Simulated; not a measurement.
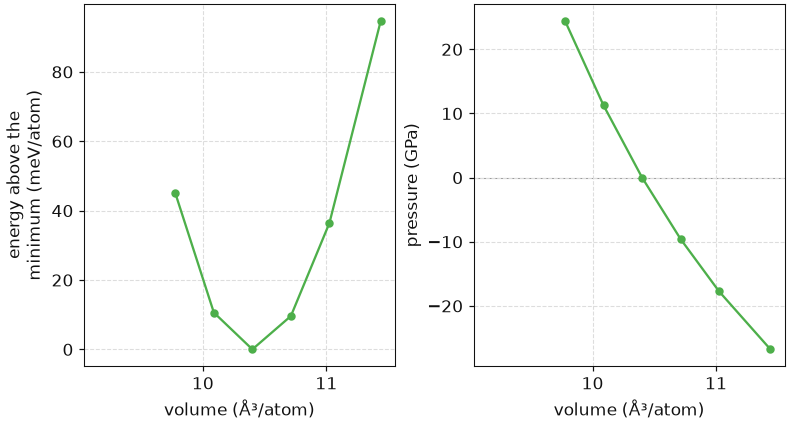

The picture above shows the energy above the minimum and pressure against volume for MoC, space group P-6m2 (No. 187).

Cell as given: a = 2.916 Å, b = 2.916 Å, c = 2.824 Å, α = 90.00°, β = 90.00°, γ = 120.00°; 2 atoms.

How it was computed, with an electronic-structure code: third-order Birch-Murnaghan fit to density functional energies at scaled volumes of the given relaxed cell, shape and atoms relaxed at each volume (as far as symmetry leaves them free); energies count from the fitted minimum; plane waves with PAW datasets, Γ-centred k mesh. Level: PBE, no spin polarisation.

- wave cutoff: 420 eV
- k mesh: 18×18×14
- occupations: Gaussian
- smearing width: 0.1 eV

The points at volume 9.153 Å³/atom and 9.465 Å³/atom are left out of the plot. What values does the calculation give there?

```
volume (Å³/atom)  energy above the minimum (meV/atom)  pressure (GPa)
           9.153                                201.9           57.97
           9.465                                107.2           39.87
```

Wall times with 2 atoms in the input, where recorded: PBE cell relaxation, 55 s; PBE fixed-volume relaxation (7 runs), 61 to 70 s each. They ran on one thread (processor not recorded). The times give a sense of scale, and aren't a controlled comparison. The program was a development build.
